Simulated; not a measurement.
**Geometry relaxation of Al4N5 (part 1 of 4)**

- system: Al4N5 (slab, 9 atoms in the cell)
- method: DFT LDA, scalar-relativistic, plane waves, PAW, PAW set soft_1, spin-polarised

The structure derives from an entry of the Crystallography Open Database. The input holds or restrains some coordinates. Figures and captions count atoms from 1; the log counts them from 0 in places.

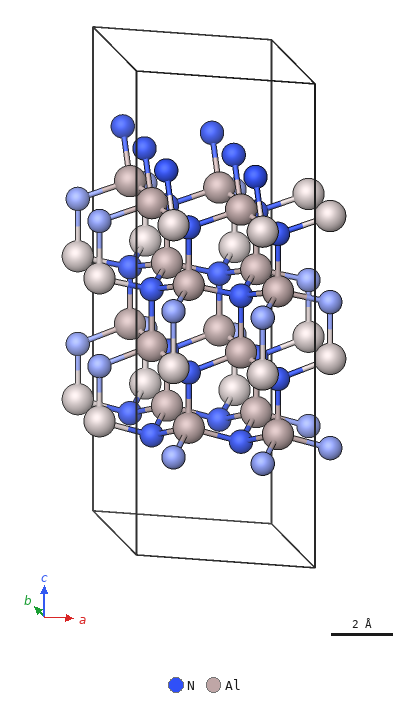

*The structure as given in the input (ball-and-stick view of the 2 × 2 repeat of the cell, with the vacuum cut short, seen slightly off an axis; neighbours outside the cell are drawn fainter). An atom can appear more than once, as a periodic image.*

Near neighbours in the periodic cell (some may lie outside the picture): N has 3 Al at 1.88 Å; Al has 4 N at 1.85 to 1.96 Å; N has 4 Al at 1.85 to 1.96 Å; N has 1 Al at 1.92 Å.

## Input
```yaml
crystal:
  lattice:
    - [3.0886572978, 0.0, 0.0]
    - [-1.5443286489, 2.6748556835, 0.0]
    - [0.0, 0.0, 23.441742346]
  atoms:
    - { symbol: "N", position: [0.3333333333, 0.6666666667, 0.1706357804] }
    - { symbol: Al, position: [0.6666666667, 0.3333333333, 0.1955203112] }
    - { symbol: "N", position: [0.6666666667, 0.3333333333, 0.2760679086] }
    - { symbol: Al, position: [0.3333333333, 0.6666666667, 0.3009524394] }
    - { symbol: "N", position: [0.3333333333, 0.6666666667, 0.3837737194] }
    - { symbol: Al, position: [0.6666666667, 0.3333333333, 0.4041582755] }
    - { symbol: "N", position: [0.6666666667, 0.3333333333, 0.4878740814] }
    - { symbol: Al, position: [0.3333333333, 0.6666666667, 0.5094221312] }
    - { symbol: "N", position: [0.3333333333, 1.0, 0.5785330903], spin: 3.0 }
basis:
  ecutwfc: 420
kpoints:
  mp_grid: { grid: [9, 9, 1] }
hamiltonian:
  xc: lda
  pseudopotentials: { kind: paw, paw: { folder: soft_1 } }
scf:
  occupations: { method: gaussian, width: 0.05 }
output:
  forces: true
  eigenvalues: true
  populations: true
  write_density: true
  write_potential: true
  elf: true
  volumetric_format: npy
magnetization:
  spin_polarized: true
relax:
  adjacent_minimum: "off"
  f_tol: 0.025
  max_steps: 16
  constraints: [{ sites: [0, 1, 2, 3, 4, 5, 6, 7] }, { sites: [8], fix: xy }]
efield:
  axis: 3
  dipole_correction: true
  ramp_width: 0.04
```

Run on 1 thread of Arm Neoverse V2, 24 GiB of memory available, shared host.

Run as:
```bash
dft run input.yaml --threads 1 --pin off --max-ram 3072MiB --backend cpu --events-out ev --progress --plain --runs-dir out
```

## The program's output
```
Warning: [file] the record states the generating functional pbe (its physics header spells it `PBE`), which answers neither for hamiltonian.xc's functional nor for the lda family's — results may be inconsistent (PPs are generated against a specific XC)
Warning: [file] the record states the generating functional pbe (its physics header spells it `PBE`), which answers neither for hamiltonian.xc's functional nor for the lda family's — results may be inconsistent (PPs are generated against a specific XC)
Engine: dft, aarch64-unknown-linux-gnu
Pseudopotentials: kind: paw
Pseudopotential: N, paw, valence charge 5, recommended cutoff 420 eV (normal), [file]
Pseudopotential: Al, paw, valence charge 3, recommended cutoff 420 eV (normal), [file]
Functional definition: SPW92
  exchange = slater_x
  correlation = pw_c
Crystal: 9 atoms, lattice volume = 193.669 Å³
Basis set: ecut = 420 eV, 3787 PW (Γ)
Bands: 29, of which v1, the nominal top of the filled ones, is band 19 counted from 1 (18 counted from 0)
Symmetry: 1 space group operations
k-points: 41 of 81 (time reversal used)
Non-local potential: N, projectors of the file, l = 0: 2, l = 1: 2, l = 2: 1
Non-local potential: Al, projectors of the file, l = 0: 2, l = 1: 2, l = 2: 1
PAW form: soft (Blöchl's): semilocal exchange-correlation on the pseudo side does not see the compensation charge
PAW frozen core: N, regenerated for the run's functional, and the local potential with it (the file was generated under x = pbe(κ = 0.804, μ = 0.2195149727645171), c = pbe(β = 0.06672455060314922))
PAW frozen core: Al, regenerated for the run's functional, and the local potential with it (the file was generated under x = pbe(κ = 0.804, μ = 0.2195149727645171), c = pbe(β = 0.06672455060314922))
PAW one-centre angular grid: N, 110 points (default); XC on 64 Gauss nodes
PAW one-centre angular grid: Al, 110 points (default); XC on 64 Gauss nodes
Initial density: superposition of atomic densities (neutral atoms: chi_scale 0, normalization atom)
Starting moments: Σ|m| = 3 μB on 1 of 9 sites
Initial wavefunctions: pseudopotential atomic-orbital guess
Functional: x = slater, c = lda
```
